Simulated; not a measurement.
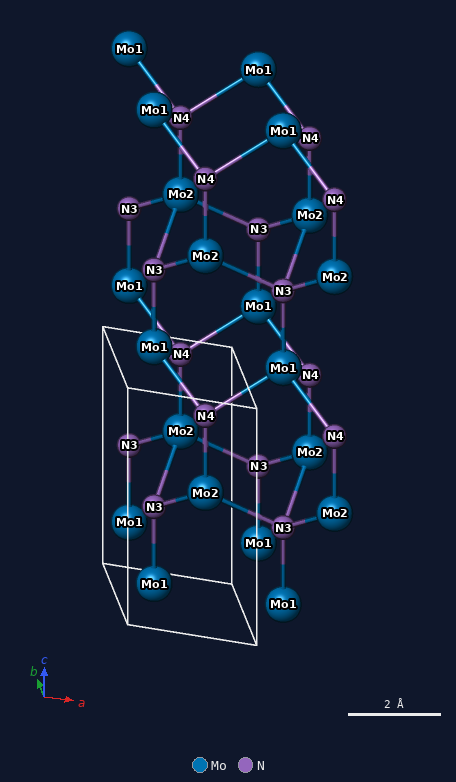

**Figure 1.** The starting structure (ball-and-stick view of the cell of the calculation, repeated 2 × 2 × 2, seen at an oblique angle; atoms are numbered from 1 in the order of the input). Near neighbours in the crystal (not all of them lie inside the picture): Mo has 4 N at 1.88 to 2.00 Å; N has 4 Mo at 1.88 to 2.00 Å.

## Geometry relaxation of MoN (part 1 of 2)

System: MoN (P6₃mc, 4 atoms in the cell).
Method: DFT PBEsol, scalar-relativistic, plane waves, PAW, no spin polarisation.

The structure was made by swapping elements on the sites of another compound; it need not be a known phase. It belongs to a series of runs on one base structure; here: Ta -> Mo on all its sites, cell and atoms relaxed. Figures and captions count atoms from 1; the log counts them from 0 in places.

Input file
```yaml
crystal:
  lattice:
    - [2.9838411902, 0.0, 0.0]
    - [-1.4919205951, 2.5840822716, 0.0]
    - [0.0, 0.0, 5.786214478]
  atoms:
    - { symbol: Mo, position: [0.3333333333, 0.6666666667, 0.0301515144] }
    - { symbol: Mo, position: [0.6666666667, 0.3333333333, 0.5301515144] }
    - { symbol: "N", position: [0.3333333333, 0.6666666667, 0.3548484856] }
    - { symbol: "N", position: [0.6666666667, 0.3333333333, 0.8548484856] }
basis:
  ecutwfc: 420
kpoints:
  mp_grid: { grid: [6, 6, 4] }
hamiltonian:
  xc: pbesol
scf:
  occupations: { method: gaussian, width: 0.1 }
output:
  forces: true
  stress: true
  eigenvalues: true
relax:
  adjacent_minimum: "off"
  f_tol: 0.05
  max_steps: 60
  cell: { stress_tol: 0.5 }
```

Machine: 1 thread of Intel Xeon (Granite Rapids), 192 GiB of memory available, shared host.

Command:
```bash
dft run input.yaml --threads 1 --pin off --max-ram 2560MiB --backend cpu --events-out ev --progress --plain --runs-dir out
```

Log
```
Engine: dft, x86_64-unknown-linux-gnu
Pseudopotentials: kind: paw
Pseudopotential: Mo, paw, valence charge 14, recommended cutoff 420 eV (normal), Mo.paw
Pseudopotential: N, paw, valence charge 5, recommended cutoff 420 eV (normal), N.paw
Functional definition: PBEsol
  exchange = pbesol_x
  correlation = pbesol_c
Crystal: 4 atoms, lattice volume = 44.615 Å³
Basis set: ecut = 420 eV, 835 PW (Γ), exchange–correlation on 40×40×80 points (8 copies of the dense FFT grid, shifted against one another)
Bands: 23, of which v1, the nominal top of the filled ones, is band 19 counted from 1 (18 counted from 0)
Symmetry: 12 space group operations
Space group: P63mc (ITA 186), of the structure as read, at distance tolerance 3.5e-5 Å
k-points: 21 of 144 (time reversal used)
Non-local potential: Mo, projectors of the file, l = 0: 3, l = 1: 2, l = 2: 2, l = 3: 1
Non-local potential: N, projectors of the file, l = 0: 2, l = 1: 2, l = 2: 1
PAW form: soft (Blöchl's): semilocal exchange-correlation on the pseudo side does not see the compensation charge
PAW frozen core: Mo, regenerated for the run's functional, and the local potential with it (the file was generated under x = pbe(κ = 0.804, μ = 0.2195149727645171), c = pbe(β = 0.06672455060314922))
PAW frozen core: N, regenerated for the run's functional, and the local potential with it (the file was generated under x = pbe(κ = 0.804, μ = 0.2195149727645171), c = pbe(β = 0.06672455060314922))
PAW one-centre angular grid: Mo, 590 points (default); XC on 64 Gauss nodes
PAW one-centre angular grid: N, 110 points (default); XC on 64 Gauss nodes
Initial density: superposition of atomic densities (neutral atoms: chi_scale 0, normalization atom), corrected by the library's trained network
Initial wavefunctions: pseudopotential atomic-orbital guess
Functional: x = pbesol(κ = 0.804, μ = 0.12345679012345678), c = pbesol(β = 0.046)
SCF iter   1: F=—  HF=-10552.788478 eV  |F-HF|=—  |Δ(HF+E_count)|=         —  Δρ=1.50e-2  dr2=7.23e-2  ethr=1.77e-3  ⟨swp⟩=5.0  Hψ=2112  notcnv=0
preconditioner: auto → Kerker (q_TF=auto, 2.656 Å⁻¹)  [metal: Δε(μ)=0.080 eV  Ē_g=8.330 eV  σ=0.100 eV  W_gap=0.39  n_scr=10 (ndim 8)  ℏωp=26.1 eV  f_vac=0.000  D(μ)=2.38/eV (n_scr^D=22)]
SCF iter   2: F=—  HF=-10552.775808 eV  |F-HF|=—  |Δ(HF+E_count)|=   1.27e-2  Δρ=6.93e-3  dr2=1.43e-2  ethr=1.90e-4  ⟨swp⟩=1.0  Hψ=652  notcnv=0
SCF iter   3: F=—  HF=-10552.772916 eV  |F-HF|=—  |Δ(HF+E_count)|=   2.89e-3  Δρ=1.42e-3  dr2=7.59e-4  ethr=3.76e-5  ⟨swp⟩=2.0  Hψ=652  notcnv=0
SCF iter   4: F=—  HF=-10552.772746 eV  |F-HF|=—  |Δ(HF+E_count)|=   1.70e-4  Δρ=2.57e-4  dr2=3.10e-5  ethr=2.00e-6  ⟨swp⟩=2.0  Hψ=662  notcnv=0
SCF iter   5: F=—  HF=-10552.772745 eV  |F-HF|=—  |Δ(HF+E_count)|=   9.17e-7  Δρ=6.01e-5  dr2=1.54e-6  ethr=8.15e-8  ⟨swp⟩=2.2  Hψ=708  notcnv=0
SCF iter   6: F=-10552.772745 eV  HF=-10552.772745 eV  |F-HF|=4.01e-9  |Δ(HF+E_count)|=   2.05e-7  Δρ=1.14e-5  dr2=5.11e-8  ethr=2.63e-10  ⟨swp⟩=3.7  Hψ=2179  notcnv=0
SCF 1 converged in 6 iterations: F = -10552.772745 eV  dr2 = 5.11e-8
  greatest PAW one-centre occupation: 0.999 electrons in one spin orbital (limit 2), on the Mo atom at site 1 (counted from 0), in its partial waves of l = 0
relax step   1: F+E_penalty+E_count = -10552.77274505 eV  Δ(F+E_penalty+E_count) = +0.000e0 eV  max|allowed force component| = 7.199e-1 eV/Å  Δτ_max = 0.0000 Å  P = +18.690 GPa  Ω = 44.615 Å³  (6 SCF iters, dr2 threshold 1.00e-7 eV, accepted)
Crystal: 4 atoms, lattice volume = 46.710 Å³
Basis set: ecut = 420 eV, 873 PW (Γ), exchange–correlation on 40×40×80 points (8 copies of the dense FFT grid, shifted against one another)
Initial density: handed on by an earlier stage of this run
Initial wavefunctions: those handed on with the density
iter 1 solved again at ethr=2.47e-4 eV; its pass at ethr=3.10e-3 eV (dr2=9.38e-2 eV) is discarded
SCF iter   1: F=—  HF=-10553.009065 eV  |F-HF|=—  |Δ(HF+E_count)|=         —  Δρ=1.46e-2  dr2=1.02e-1  ethr=2.47e-4  ⟨swp⟩=1.0  Hψ=2875  notcnv=0
preconditioner: auto → Kerker (q_TF=auto, 2.636 Å⁻¹)  [metal: Δε(μ)=0.029 eV  Ē_g=7.918 eV  σ=0.100 eV  W_gap=0.16  n_scr=10 (ndim 8)  ℏωp=25.5 eV  f_vac=0.000  D(μ)=2.58/eV (n_scr^D=24)]
SCF iter   2: F=—  HF=-10552.989429 eV  |F-HF|=—  |Δ(HF+E_count)|=   1.96e-2  Δρ=5.37e-3  dr2=1.41e-2  ethr=2.47e-4  ⟨swp⟩=2.0  Hψ=615  notcnv=0
SCF iter   3: F=—  HF=-10552.986192 eV  |F-HF|=—  |Δ(HF+E_count)|=   3.24e-3  Δρ=1.18e-3  dr2=4.49e-4  ethr=3.71e-5  ⟨swp⟩=2.0  Hψ=675  notcnv=0
SCF iter   4: F=—  HF=-10552.986101 eV  |F-HF|=—  |Δ(HF+E_count)|=   9.16e-5  Δρ=1.65e-4  dr2=8.68e-6  ethr=1.18e-6  ⟨swp⟩=2.3  Hψ=760  notcnv=0
SCF iter   5: F=—  HF=-10552.986084 eV  |F-HF|=—  |Δ(HF+E_count)|=   1.67e-5  Δρ=3.35e-5  dr2=5.18e-7  ethr=2.28e-8  ⟨swp⟩=2.5  Hψ=814  notcnv=0
SCF iter   6: F=-10552.986084 eV  HF=-10552.986084 eV  |F-HF|=1.40e-8  |Δ(HF+E_count)|=   1.96e-8  Δρ=7.75e-6  dr2=3.58e-8  ethr=1.05e-9  ⟨swp⟩=5.0  Hψ=1914  notcnv=0
SCF 2 converged in 6 iterations: F = -10552.986084 eV  dr2 = 3.58e-8
relax step   2: F+E_penalty+E_count = -10552.98608400 eV  Δ(F+E_penalty+E_count) = -2.133e-1 eV  max|allowed force component| = 3.545e-1 eV/Å  Δτ_max = 0.0048 Å  P = +0.460 GPa  Ω = 46.710 Å³  energy of the carried Pulay correction = -5.546e-3 eV  (6 SCF iters, dr2 threshold 4.00e-7 eV, accepted)
Crystal: 4 atoms, lattice volume = 46.235 Å³
Basis set: ecut = 420 eV, 897 PW (Γ), exchange–correlation on 40×40×80 points (8 copies of the dense FFT grid, shifted against one another)
iter 1 solved again at ethr=1.85e-5 eV; its pass at ethr=3.10e-3 eV (dr2=7.02e-3 eV) is discarded
SCF iter   1: F=—  HF=-10553.016813 eV  |F-HF|=—  |Δ(HF+E_count)|=         —  Δρ=4.63e-3  dr2=8.02e-3  ethr=1.85e-5  ⟨swp⟩=2.1  Hψ=3063  notcnv=0
preconditioner: auto → Kerker (q_TF=auto, 2.641 Å⁻¹)  [metal: Δε(μ)=0.097 eV  Ē_g=7.931 eV  σ=0.100 eV  W_gap=0.46  n_scr=10 (ndim 8)  ℏωp=25.6 eV  f_vac=0.000  D(μ)=3.41/eV (n_scr^D=36)]
SCF iter   2: F=—  HF=-10553.015281 eV  |F-HF|=—  |Δ(HF+E_count)|=   1.53e-3  Δρ=2.40e-3  dr2=2.29e-3  ethr=1.85e-5  ⟨swp⟩=2.2  Hψ=675  notcnv=0
SCF iter   3: F=—  HF=-10553.014674 eV  |F-HF|=—  |Δ(HF+E_count)|=   6.07e-4  Δρ=4.03e-4  dr2=8.52e-5  ethr=6.03e-6  ⟨swp⟩=2.0  Hψ=680  notcnv=0
SCF iter   4: F=—  HF=-10553.014578 eV  |F-HF|=—  |Δ(HF+E_count)|=   9.52e-5  Δρ=9.85e-5  dr2=3.52e-6  ethr=2.24e-7  ⟨swp⟩=2.2  Hψ=720  notcnv=0
iter 5 did not close the SCF: its close was put off for the readings that it lacked (scf_convergence_deferred on its scf_iter line)
SCF iter   5: F=-10553.014578 eV  HF=-10553.014578 eV  |F-HF|=2.71e-8  |Δ(HF+E_count)|=   2.64e-7  Δρ=1.96e-5  dr2=1.81e-7  ethr=9.27e-9  ⟨swp⟩=2.3  Hψ=791  notcnv=0
SCF iter   6: F=-10553.014578 eV  HF=-10553.014578 eV  |F-HF|=1.36e-9  |Δ(HF+E_count)|=   5.95e-9  Δρ=4.54e-6  dr2=1.15e-8  ethr=4.76e-10  ⟨swp⟩=2.2  Hψ=1751  notcnv=0
SCF 3 converged in 6 iterations: F = -10553.014578 eV  dr2 = 1.15e-8
relax step   3: F+E_penalty+E_count = -10553.01457818 eV  Δ(F+E_penalty+E_count) = -2.849e-2 eV  max|allowed force component| = 1.555e-1 eV/Å  Δτ_max = 0.0102 Å  P = +0.384 GPa  Ω = 46.235 Å³  energy of the carried Pulay correction = -4.310e-3 eV  (6 SCF iters, dr2 threshold 4.00e-7 eV, accepted)
Crystal: 4 atoms, lattice volume = 46.370 Å³
Basis set: ecut = 420 eV, 909 PW (Γ), exchange–correlation on 40×40×80 points (8 copies of the dense FFT grid, shifted against one another)
iter 1 solved again at ethr=5.08e-7 eV; its pass at ethr=3.10e-3 eV (dr2=1.93e-4 eV) is discarded
SCF iter   1: F=—  HF=-10553.016021 eV  |F-HF|=—  |Δ(HF+E_count)|=         —  Δρ=8.34e-4  dr2=1.96e-4  ethr=5.08e-7  ⟨swp⟩=3.1  Hψ=3004  notcnv=0
preconditioner: auto → Kerker (q_TF=auto, 2.639 Å⁻¹)  [metal: Δε(μ)=0.024 eV  Ē_g=7.939 eV  σ=0.100 eV  W_gap=0.14  n_scr=10 (ndim 8)  ℏωp=25.6 eV  f_vac=0.000  D(μ)=3.30/eV (n_scr^D=36)]
SCF iter   2: F=—  HF=-10553.015924 eV  |F-HF|=—  |Δ(HF+E_count)|=   9.69e-5  Δρ=4.57e-4  dr2=6.32e-5  ethr=5.08e-7  ⟨swp⟩=1.1  Hψ=485  notcnv=0
SCF iter   3: F=—  HF=-10553.015911 eV  |F-HF|=—  |Δ(HF+E_count)|=   1.31e-5  Δρ=7.77e-5  dr2=2.36e-6  ethr=1.66e-7  ⟨swp⟩=2.5  Hψ=676  notcnv=0
iter 4 did not close the SCF: its close was put off for the readings that it lacked (scf_convergence_deferred on its scf_iter line)
SCF iter   4: F=-10553.015910 eV  HF=-10553.015910 eV  |F-HF|=1.16e-7  |Δ(HF+E_count)|=   5.89e-7  Δρ=2.09e-5  dr2=2.14e-7  ethr=6.20e-9  ⟨swp⟩=2.2  Hψ=701  notcnv=0
iter 5 did not close the SCF: its close was put off for the readings that it lacked (scf_convergence_deferred on its scf_iter line)
SCF iter   5: F=-10553.015910 eV  HF=-10553.015910 eV  |F-HF|=3.90e-9  |Δ(HF+E_count)|=   2.78e-8  Δρ=5.39e-6  dr2=1.05e-8  ethr=5.63e-10  ⟨swp⟩=2.1  Hψ=660  notcnv=0
SCF iter   6: F=-10553.015910 eV  HF=-10553.015910 eV  |F-HF|=6.55e-11  |Δ(HF+E_count)|=  3.64e-11  Δρ=9.11e-7  dr2=4.01e-10  ethr=2.76e-11  ⟨swp⟩=2.0  Hψ=1424  notcnv=0
SCF 4 converged in 6 iterations: F = -10553.015910 eV  dr2 = 4.01e-10
relax step   4: F+E_penalty+E_count = -10553.01591016 eV  Δ(F+E_penalty+E_count) = -1.332e-3 eV  max|allowed force component| = 8.765e-2 eV/Å  Δτ_max = 0.0033 Å  P = +0.005 GPa  Ω = 46.370 Å³  energy of the carried Pulay correction = -4.663e-3 eV  (6 SCF iters, dr2 threshold 4.00e-7 eV, accepted)
Crystal: 4 atoms, lattice volume = 46.386 Å³
iter 1 solved again at ethr=2.45e-7 eV; its pass at ethr=3.10e-3 eV (dr2=9.33e-5 eV) is discarded
SCF iter   1: F=—  HF=-10553.016327 eV  |F-HF|=—  |Δ(HF+E_count)|=         —  Δρ=5.61e-4  dr2=9.43e-5  ethr=2.45e-7  ⟨swp⟩=2.0  Hψ=2712  notcnv=0
preconditioner: auto → Kerker (q_TF=auto, 2.639 Å⁻¹)  [metal: Δε(μ)=0.022 eV  Ē_g=7.945 eV  σ=0.100 eV  W_gap=0.12  n_scr=10 (ndim 8)  ℏωp=25.6 eV  f_vac=0.000  D(μ)=3.31/eV (n_scr^D=36)]
SCF iter   2: F=—  HF=-10553.016254 eV  |F-HF|=—  |Δ(HF+E_count)|=   7.32e-5  Δρ=3.10e-4  dr2=2.91e-5  ethr=2.45e-7  ⟨swp⟩=1.0  Hψ=483  notcnv=0
SCF iter   3: F=—  HF=-10553.016245 eV  |F-HF|=—  |Δ(HF+E_count)|=   8.07e-6  Δρ=4.99e-5  dr2=1.55e-6  ethr=7.65e-8  ⟨swp⟩=2.9  Hψ=712  notcnv=0
iter 4 did not close the SCF: its close was put off for the readings that it lacked (scf_convergence_deferred on its scf_iter line)
SCF iter   4: F=-10553.016245 eV  HF=-10553.016245 eV  |F-HF|=2.82e-8  |Δ(HF+E_count)|=   3.75e-7  Δρ=1.52e-5  dr2=9.75e-8  ethr=4.09e-9  ⟨swp⟩=2.0  Hψ=654  notcnv=0
iter 5 did not close the SCF: its close was put off for the readings that it lacked (scf_convergence_deferred on its scf_iter line)
SCF iter   5: F=-10553.016245 eV  HF=-10553.016245 eV  |F-HF|=5.29e-10  |Δ(HF+E_count)|=   1.65e-8  Δρ=3.68e-6  dr2=3.54e-9  ethr=2.57e-10  ⟨swp⟩=2.1  Hψ=697  notcnv=0
SCF iter   6: F=-10553.016245 eV  HF=-10553.016245 eV  |F-HF|=2.73e-11  |Δ(HF+E_count)|=  7.82e-11  Δρ=7.51e-7  dr2=2.32e-10  ethr=9.30e-12  ⟨swp⟩=1.0  Hψ=1452  notcnv=0
SCF 5 converged in 6 iterations: F = -10553.016245 eV  dr2 = 2.32e-10
  greatest PAW one-centre occupation: 0.999 electrons in one spin orbital (limit 2), on the Mo atom at site 0 (counted from 0), in its partial waves of l = 0
relax step   5: F+E_penalty+E_count = -10553.01624504 eV  Δ(F+E_penalty+E_count) = -3.349e-4 eV  max|allowed force component| = 8.154e-3 eV/Å  Δτ_max = 0.0025 Å  P = +0.120 GPa  Ω = 46.386 Å³  energy of the carried Pulay correction = -4.706e-3 eV  (6 SCF iters, dr2 threshold 4.00e-7 eV, accepted)
Basis set: ecut = 420 eV, 909 PW (Γ), exchange–correlation on 40×40×90 points (8 copies of the dense FFT grid, shifted against one another)
Initial wavefunctions: pseudopotential atomic-orbital guess (no wavefunctions were taken with the density)
iter 1 solved again at ethr=3.60e-8 eV; its pass at ethr=3.10e-3 eV (dr2=1.37e-5 eV) is discarded
SCF iter   1: F=—  HF=-10553.025444 eV  |F-HF|=—  |Δ(HF+E_count)|=         —  Δρ=4.82e-4  dr2=1.46e-5  ethr=3.60e-8  ⟨swp⟩=3.3  Hψ=3412  notcnv=0
preconditioner: auto → Kerker (q_TF=auto, 2.639 Å⁻¹)  [metal: Δε(μ)=0.021 eV  Ē_g=7.945 eV  σ=0.100 eV  W_gap=0.12  n_scr=10 (ndim 8)  ℏωp=25.6 eV  f_vac=0.000  D(μ)=3.32/eV (n_scr^D=36)]
SCF iter   2: F=—  HF=-10553.025463 eV  |F-HF|=—  |Δ(HF+E_count)|=   1.87e-5  Δρ=2.48e-4  dr2=2.93e-6  ethr=3.60e-8  ⟨swp⟩=2.0  Hψ=629  notcnv=0
SCF iter   3: F=—  HF=-10553.025462 eV  |F-HF|=—  |Δ(HF+E_count)|=   6.26e-7  Δρ=3.37e-5  dr2=7.68e-8  ethr=7.71e-9  ⟨swp⟩=2.0  Hψ=651  notcnv=0
iter 4 did not close the SCF: its close was put off for the readings that it lacked (scf_convergence_deferred on its scf_iter line)
SCF iter   4: F=-10553.025462 eV  HF=-10553.025462 eV  |F-HF|=1.64e-11  |Δ(HF+E_count)|=   1.07e-7  Δρ=1.65e-6  dr2=7.35e-10  ethr=2.02e-10  ⟨swp⟩=2.3  Hψ=638  notcnv=0
iter 5 did not close the SCF: its close was put off for the readings that it lacked (scf_convergence_deferred on its scf_iter line)
SCF iter   5: F=-10553.025462 eV  HF=-10553.025462 eV  |F-HF|=1.46e-11  |Δ(HF+E_count)|=  7.28e-11  Δρ=3.48e-7  dr2=6.49e-11  ethr=1.93e-12  ⟨swp⟩=2.2  Hψ=716  notcnv=0
SCF iter   6: F=-10553.025462 eV  HF=-10553.025462 eV  |F-HF|=0.00e0  |Δ(HF+E_count)|=  3.64e-12  Δρ=8.12e-8  dr2=3.15e-12  ethr=1.00e-12  ⟨swp⟩=2.0  Hψ=1191  notcnv=0
SCF 6 converged in 6 iterations: F = -10553.025462 eV  dr2 = 3.15e-12
relax step   6: F+E_penalty+E_count = -10553.02546235 eV  Δ(F+E_penalty+E_count) = -9.217e-3 eV  max|allowed force component| = 8.275e-3 eV/Å  Δτ_max = 0.0000 Å  P = +0.392 GPa  Ω = 46.386 Å³  stress off target by 7.53e-1 GPa  SCF on the basis re-selected at this cell (its energy is not comparable with the rows above)  (6 SCF iters)
basis re-selected at this cell: Δ(F+E_penalty+E_count) = -9.217e-3 eV, ΔP = +0.272 GPa vs the last step (what re-selecting the basis moved, of the pressure what is left beyond the Pulay correction that the steps carried, after the strain that the cell walked since its last selection, with what the two solves' SCF thresholds leave and, on support functions, any second-order correction that the steps lacked; it is no measure of the basis error at this ecutwfc). The dense FFT grid was sized anew with the basis: this SCF ran on 20×20×45 points, the steps before it on 20×20×40, so part of this shift can come from that change (see relax.cell in the input reference). This SCF's stress stands 7.53e-1 GPa from its target on what of the cell is left free (relax.cell.stress_tol is 5.00e-1 GPa) and its largest allowed force component is 8.28e-3 eV/Å (relax.f_tol is 5.00e-2 eV/Å): not within both, so this SCF does not close the relaxation
Crystal: 4 atoms, lattice volume = 46.420 Å³
iter 1 solved again at ethr=3.05e-7 eV; its pass at ethr=3.10e-3 eV (dr2=1.16e-4 eV) is discarded
```

The PBEsol cell relaxation behind this (4 atoms in its input) took 9.5 s (wall time) on one thread of Intel Xeon 6975P-C (Granite Rapids). The machine was shared, so the time is rough. The program was a development build.
